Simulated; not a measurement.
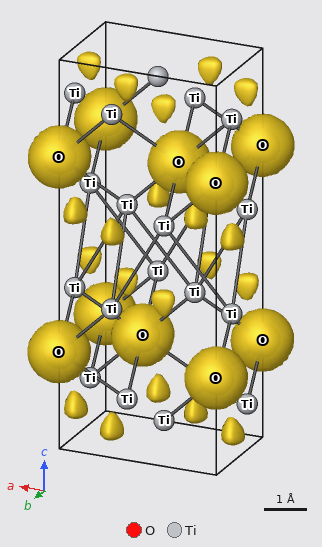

The picture shows: Ti₃O. Isosurface of the ELF at 0.75 (yellow), seen at an oblique angle. Only the valence region is drawn (cores and ρ < 0.01 e/Å³ removed). Sticks mark near contacts.

Space group P-31c (the run itself found P-1); not relaxed (largest force 0.3 eV/Å); the program warned that a starting moment wasn't kept; spin-polarised, but the moments vanished.

All numbers below come from DFT, PBE, PAW, plane waves, scalar-relativistic.

Core electrons are frozen (PAW), and the valence fields are smoothed inside the atomic spheres.

Question: Identify the bonds, lone pairs and shells in this picture.

Answer: At this value the surface marks out four regions wrapped around O (the valence shell of each) and twelve pockets between the atoms, centred on no nucleus (multi-centre or interstitial), counted in one cell of 16 atoms. Regions shared between cells count once. Along the contacts the grid gives the following. Ti–O (2.13 Å): the ELF peaks at about 0.80 in the valence shell of O, 0.6 Å from its nucleus, and is about 0.10 at the midpoint (no localised pair shows between them). Ti–Ti (2.83 Å): the ELF is about 0.25 at the midpoint: no localised pair shows between them.

Question: Does the calculation give a band gap?

Answer: It has no gap at the Fermi level in this calculation; for some compounds with open d or f shells that is a failure of the functional, or of the magnetic order tried, and not a property.

Cost: the run behind this (16 atoms in its input) took 81 s of wall time on 2 threads of Arm Neoverse V1, with a peak memory of 1.1 GiB. Command: `dft run input.yaml --threads 2 --pin off --max-ram 5120MiB --backend cpu --events-out ev --progress --plain --runs-dir out`. The host was shared, and the program was a development build.
